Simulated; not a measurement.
A series of calculations on TaN

Part 1: A change

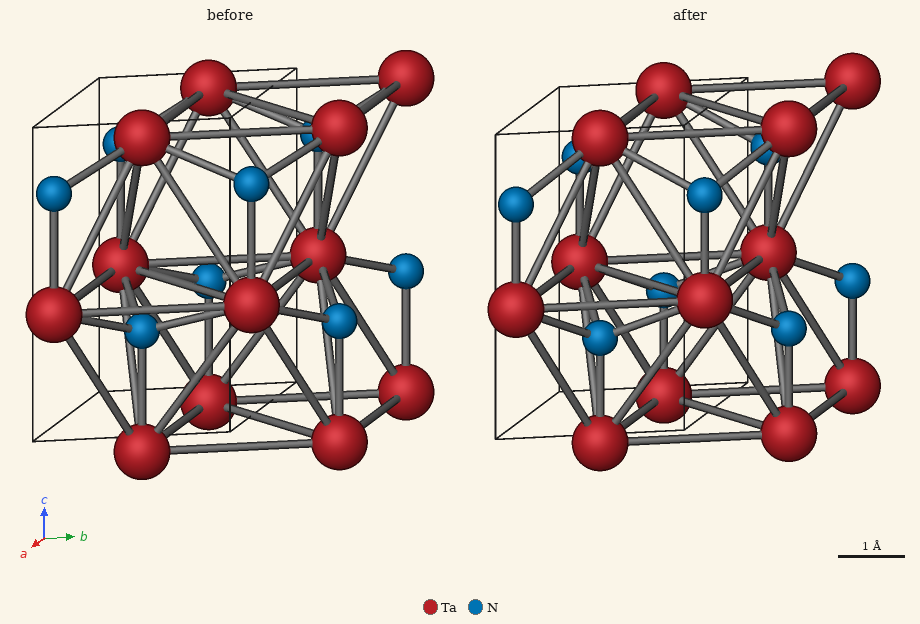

Left: a symmetric starting cell of TaN. Right: the same structure after one change, at the same scale. A ball-and-stick model of the cell of the calculation, repeated 2 × 2 × 1 with one cell outlined, seen slightly off an axis.

Method: DFT PBE, scalar-relativistic, plane waves, PAW. (plane-wave cutoff 420 eV; k-point mesh 15 × 15 × 8; occupations gaussian; smearing width 0.1 eV; no spin polarisation)

Question: What distinguishes the right structure from the left one?

Answer: The cell is strained by −2.9 % along c and −4.4 % across it (volume −11.3 %) and atoms are displaced by 0.10 Å relative to the cell. No relaxation follows. The starting cell wasn't computed here and needn't be at equilibrium, so pressure and forces aren't due to the change alone.

Question: What does the change do?

Answer: The pressure is 250.2 GPa (not all of it need come from the change, since the unchanged cell can be under pressure at this level too). The principal stresses (compression positive) are 351.9 GPa along c and 199.3 GPa across it. The largest forces, 6.3 eV/Å, act on Ta and N. The forces point straight back along the displacements (cosine −1.00). Some distances before and after: N–Ta 1.902 → 1.652 Å, Ta–Ta 3.050 → 2.916 Å, Ta–Ta 3.033 → 2.930 Å, N–Ta 1.850 → 1.841 Å. The space group stays P6_3mc (No. 186).

Part 2: A change

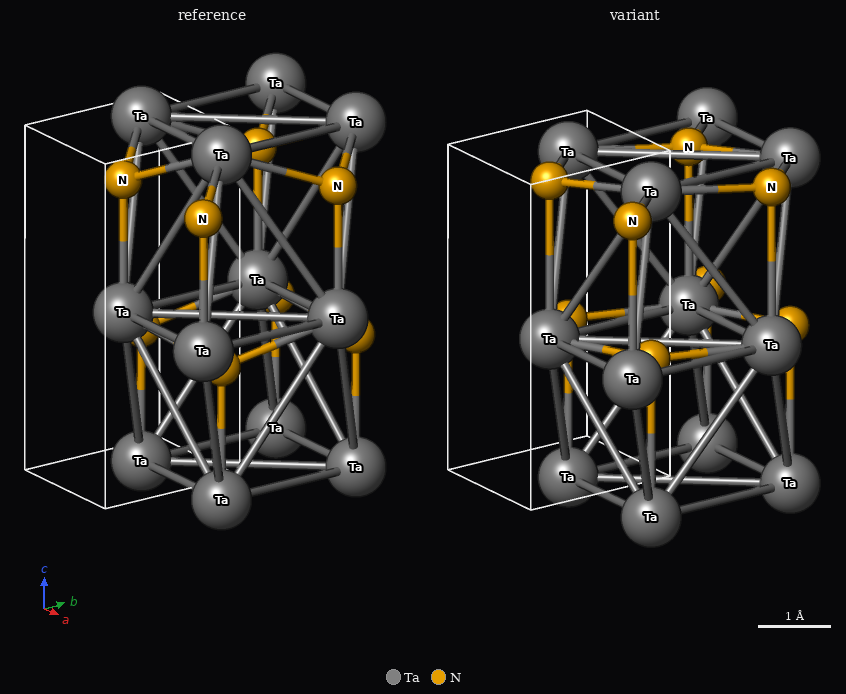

Left: a symmetric starting cell of TaN. Right: the same structure after one change, at the same scale. A ball-and-stick model of the cell of the calculation, repeated 2 × 2 × 1 with one cell outlined, seen slightly off an axis.

All numbers below come from DFT PBE, scalar-relativistic, plane waves, PAW. (plane-wave cutoff 420 eV; k-point mesh 15 × 15 × 8; occupations gaussian; smearing width 0.1 eV; no spin polarisation)

Which change leads from the left to the right?

Answer. The cell is strained by −5.6 % along c and +3.4 % across it (volume +1.0 %) and atoms are displaced by 0.24 Å relative to the cell. No relaxation follows. The starting cell wasn't computed here and needn't be at equilibrium, so pressure and forces aren't due to the change alone.

How do the computed properties respond?

Answer. Among the bonded contacts that change: N–Ta 1.902 → 2.268 Å, Ta–Ta 3.050 → 3.154 Å, Ta–Ta 3.033 → 2.959 Å, N–Ta 1.850 → 1.822 Å. The space group stays P6_3mc (No. 186). The pressure is 124.1 GPa (not all of it need come from the change, since the unchanged cell can be under pressure at this level too). The principal stresses (compression positive) are 25.4 GPa along c and 173.5 GPa across it. The largest forces, 0.14 eV/Å, act on Ta and N. The forces point straight back along the displacements (cosine −1.00).

Part 3: Distortion

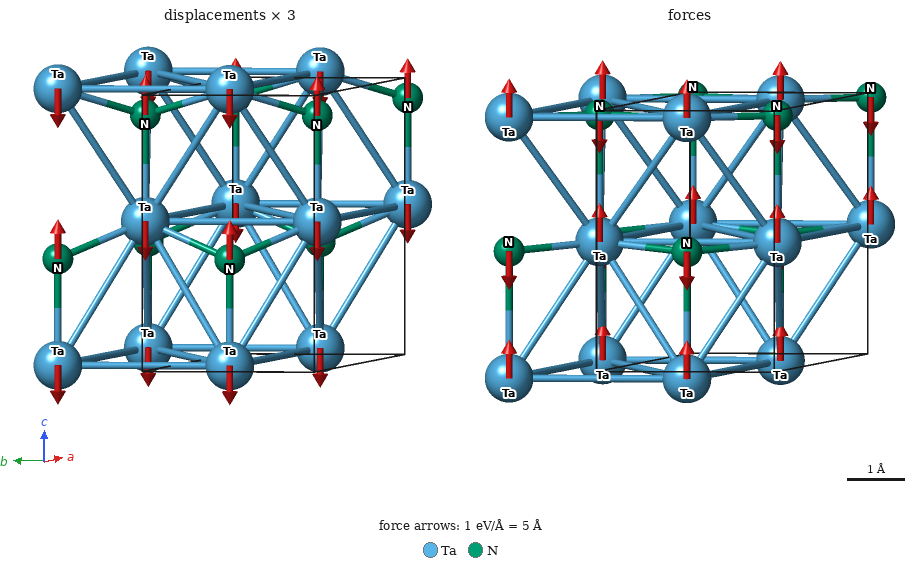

Left: a symmetric starting cell of TaN, with red arrows for the displacements applied to it (without the part that the change of the cell carries along). Right: the displaced structure with the computed forces. Besides, the cell is strained by −5.6 % along c and +3.4 % across it (volume +1.0 %). Style: ball-and-stick. Shown: the cell of the calculation, repeated 2 × 2 × 1 with one cell outlined, from a free direction.

Computed with DFT PBE, scalar-relativistic, plane waves, PAW. Settings: plane-wave cutoff 420 eV; k-point mesh 15 × 15 × 8; occupations gaussian; smearing width 0.1 eV; no spin polarisation.

How do the forces relate to the distortion?

Answer. Atoms are displaced by 0.24 Å relative to the cell. No relaxation follows. The starting cell wasn't computed here and needn't be at equilibrium, so pressure and forces aren't due to the change alone. Some distances before and after: N–Ta 1.902 → 2.268 Å, Ta–Ta 3.050 → 3.154 Å, Ta–Ta 3.033 → 2.959 Å, N–Ta 1.850 → 1.822 Å. The space group stays P6_3mc (No. 186). The pressure is 124.1 GPa (not all of it need come from the change, since the unchanged cell can be under pressure at this level too). The principal stresses (compression positive) are 25.4 GPa along c and 173.5 GPa across it. The largest forces, 0.14 eV/Å, act on Ta and N. The forces point straight back along the displacements (cosine −1.00).

Part 4: Distortion

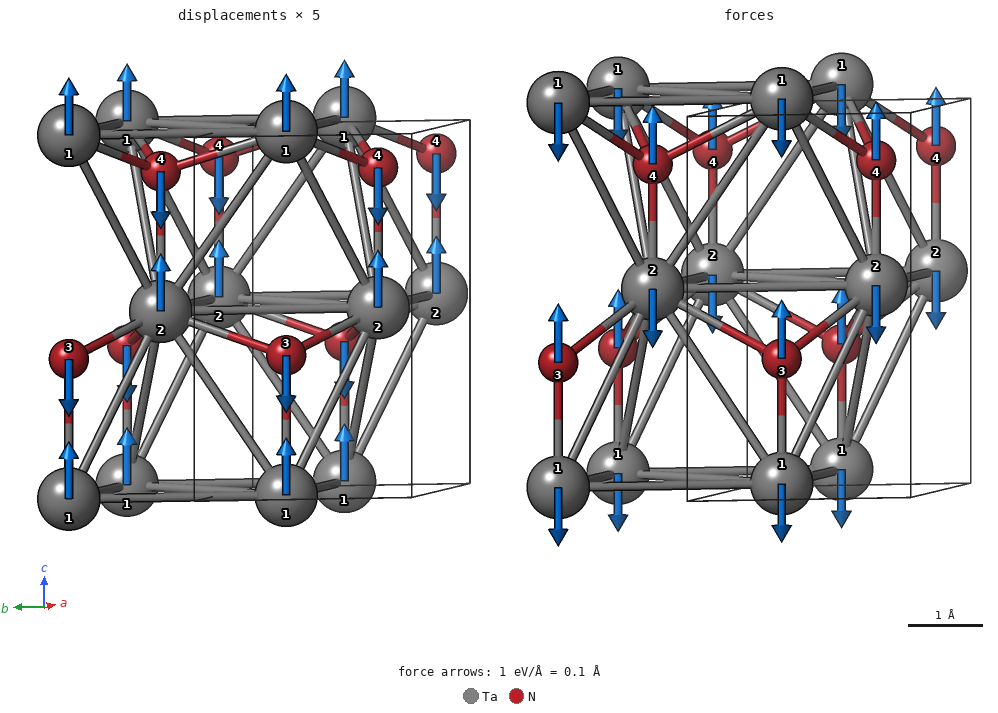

Left: a symmetric starting cell of TaN, with blue arrows for the displacements applied to it (without the part that the change of the cell carries along). Right: the displaced structure with the computed forces. Besides, the cell is strained by +5.8 % along c and +2.8 % across it (volume +11.8 %). Style: ball-and-stick. Shown: the cell of the calculation, repeated 2 × 2 × 1 with one cell outlined, from a free direction.

Level of theory: DFT PBE, scalar-relativistic, plane waves, PAW. Settings: plane-wave cutoff 420 eV; k-point mesh 15 × 15 × 8; occupations gaussian; smearing width 0.1 eV; no spin polarisation.

### Describe the distortion and the response.

Atoms are displaced by 0.16 Å relative to the cell: N3 0.16 Å along −c, Ta2 0.16 Å along +c. No relaxation follows. The starting cell wasn't computed here and needn't be at equilibrium, so pressure and forces aren't due to the change alone. Near-neighbour distances before and after: N–Ta 1.902 → 1.695 Å, N–Ta 1.850 → 2.030 Å, Ta–Ta 3.033 → 3.179 Å, Ta–Ta 3.050 → 3.135 Å. The space group stays P6_3mc (No. 186). The pressure is 83.5 GPa (not all of it need come from the change, since the unchanged cell can be under pressure at this level too). The principal stresses (compression positive) are 172.2 GPa along c and 39.1 GPa across it. The largest forces, 8.1 eV/Å, act on Ta1, Ta2, N3 and N4; on N3 it points along +c. The forces point straight back along the displacements (cosine −1.00).

Cost: 3 timed runs behind this (PBE single point; inputs of 4 atoms) took 20 to 25 s of wall time each, on one thread (processor not recorded). Launch command: `dft run input.yaml --threads 1 --pin off --max-ram 1331MiB --backend cpu --events-out ev --progress --plain --runs-dir out`. The program was a development build.
